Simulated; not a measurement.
System: interstitial (added N) in BN.

Structure:
```xyz
4
Lattice="2.5122 0.0000 0.0000 -1.2561 2.1756 0.0000 0.0000 0.0000 8.3432" Properties=species:S:1:pos:R:3 pbc="T T T"
B     0.0000    1.4504    2.0858
B     1.2561    0.7252    6.2574
N     0.0000    1.4504    6.2574
N     1.2561    0.7252    2.0858
```

Computed with an electronic-structure code: charge states of a point defect in a periodic supercell, each relaxed, energies over the elements' standard states with the Fermi level at the host's valence band top, point-charge and potential alignment terms added, no band filling term, levels over that top; plane waves with PAW datasets; energies extrapolated to zero smearing. Level: PBE, allowed.

- host atoms in supercell: 48
- wave cutoff: 420 eV
- k mesh: 2×2×2
- occupations: Gaussian
- smearing width: 0.01 eV
- k shift: (0, 0, 0) (mesh steps)
- start displacement: 0 Å
- defect kind: interstitial
- removed element: none
- added element: N
- defect place: (0, 0, 0) (fraction of the host cell vector)
- host gap: 4.399 eV
- static dielectric xx yy zz: (5.47, 5.47, 2.14)

Predict the formation energy of each charge state against the Fermi level.

The stable charge changes at 4.08 eV (0/−2) above the valence band top. Of the charges run, the lowest is 0 at the valence band top, 0 at mid-gap and −2 at the conduction band bottom, 4.40 eV higher. Charge −1 is never the lowest although its neighbours on both sides are, a negative-U behaviour. With the Fermi level at mid-gap the formation energy is 5.6 eV against the elements' standard states.

```json
{"charge": "0", "formation energy with the Fermi level at the valence band top (eV)": "5.61"}
{"charge": "-1", "formation energy with the Fermi level at the valence band top (eV)": "10.04"}
{"charge": "-2", "formation energy with the Fermi level at the valence band top (eV)": "13.77"}
```

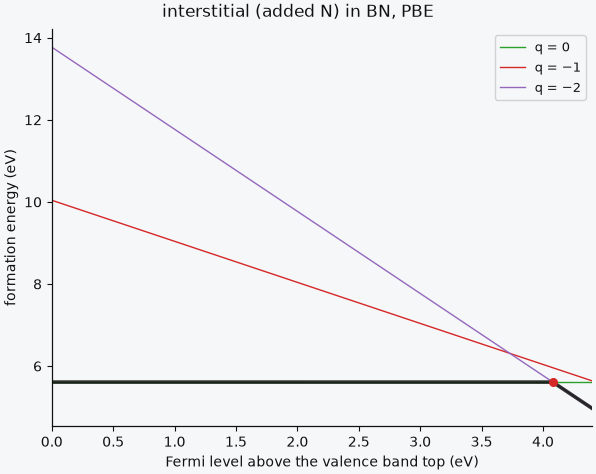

The thick line follows the lowest charge state; the axis spans the host's computed gap.

Note: a crossing between the sampled k points may be missed; charged cell in a neutralising background; coarse k mesh; narrow smearing for a metal; potential alignment in doubt; small supercell; symmetry that the supercell leaves at the site kept.

Wall-clock times: PBE single point (48 atoms), 2.5 s on 4 threads of Intel Xeon 6975P-C (Granite Rapids); PBE relaxation (3 runs, 49 atoms), 52 s to 1.9 min each on 4 threads of Arm Neoverse V1. Launch command: `dft run input.yaml --threads 4 --pin off --max-ram 6144MiB --backend cpu --events-out ev --progress --plain --runs-dir out`. Each time covers all that its run computed. The machines were shared, so the times are rough. The program was a development build.
